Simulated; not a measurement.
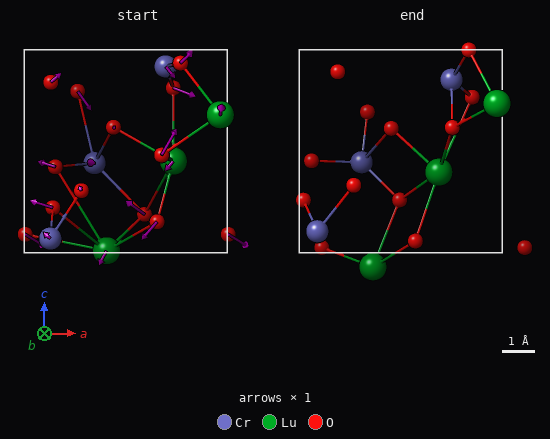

The structure of an amorphous cell of composition LuCrO4 (coarse preliminary run) before (left) and after (right) a relaxation, at one scale. The purple arrows give the displacements, at their true length.

A ball-and-stick model of the cell of the calculation, seen along the b axis.

All numbers below come from DFT PBE, scalar-relativistic, plane waves, PAW.

The input:
```yaml
crystal:
  lattice:
    - [6.4495907916, 0.0, 0.0]
    - [0.0, 6.4495907916, 0.0]
    - [0.0, 0.0, 6.4495907916]
  atoms:
    - { symbol: Cr, position: [0.1281878246, 0.1586262881, 0.0703498737], spin: 0.82 }
    - { symbol: Cr, position: [0.3460024927, 0.8812011436, 0.4420736366], spin: 0.82 }
    - { symbol: Cr, position: [0.6962323626, 0.3533454925, 0.9182550812], spin: 0.82 }
    - { symbol: Lu, position: [0.4052145063, 0.6528826279, 0.0105294082] }
    - { symbol: Lu, position: [0.7344483452, 0.483118656, 0.4515065654] }
    - { symbol: Lu, position: [0.9656393973, 0.009847912, 0.6799014974] }
    - { symbol: O, position: [0.0043414786, 0.728264094, 0.0909505779] }
    - { symbol: O, position: [0.4391938464, 0.558834697, 0.6186603469] }
    - { symbol: O, position: [0.6764104839, 0.1099208736, 0.481801828] }
    - { symbol: O, position: [0.2812583035, 0.0639813512, 0.306407311] }
    - { symbol: O, position: [0.1303596505, 0.2353638921, 0.840002797] }
    - { symbol: O, position: [0.7697041812, 0.0565201831, 0.9348433737] }
    - { symbol: O, position: [0.1526621251, 0.683506817, 0.4236422865] }
    - { symbol: O, position: [0.2627202649, 0.9045096046, 0.7961152738] }
    - { symbol: O, position: [0.5920902116, 0.817246915, 0.189833185] }
    - { symbol: O, position: [0.6541072859, 0.3800023473, 0.1530867613] }
    - { symbol: O, position: [0.7339873737, 0.6569200918, 0.8123590146] }
    - { symbol: O, position: [0.1408806517, 0.3811471144, 0.2224526504] }
basis:
  ecutwfc: 420
kpoints:
  mp_grid: { grid: [1, 1, 1] }
hamiltonian:
  xc: pbe
scf:
  occupations: { method: gaussian, width: 0.1 }
  lower_state_search: "off"
  convergence: { dr2_threshold: 0.0001 }
output:
  forces: true
  stress: false
  eigenvalues: true
  populations: true
magnetization:
  spin_polarized: true
relax:
  adjacent_minimum: "off"
  f_tol: 0.3
  max_steps: 10
```

Run as
```bash
dft run input.yaml --threads 8 --pin off --max-ram 14336MiB --backend cpu --events-out ev --progress --plain --runs-dir out
```

> What changed between the two?

The relaxation stopped without meeting its thresholds, so the last structure isn't shown to be converged. It used up its limit of 10 steps. The largest move is that of O9, 1.16 Å roughly along [1 1 2]. By element the largest moves are O 1.16 Å, Lu 0.63 Å, Cr 0.54 Å. The lattice vectors keep their values. Among the contacts that change: Cr3–O9 3.226 → 1.823 Å, Cr2–O9 2.604 → 3.947 Å, Lu6–O7 3.223 → 2.126 Å, Cr1–O7 2.891 → 1.981 Å. New bonds form, among them: Cr1–O7 (2.89 → 1.98 Å), Cr3–O9 (3.23 → 1.82 Å). Bonds break, among them: Lu4–O17 (2.48 → 3.35 Å). Among the angles between lasting bonds that change: Lu5–O9–Lu6 101.1° → 150.7°, Lu4–O14–Lu6 140.8° → 92.5°, O12–Lu6–O17 64.1° → 107.3°. Over 9 geometry steps the energy falls by 17.569 eV per cell of the calculation. Largest force component: 6.2 eV/Å at the start, 0.59 eV/Å at the end.

Limits of the set-up: the periodic images lie only 6.4 Å apart, so the values are limited by the cell's size.

Cost: the PBE relaxation behind this (18 atoms in its input) lasted 31 s of wall time on 8 threads of Arm Neoverse V2, with a peak memory of 0.59 GiB. The host was shared, and the program was a development build.
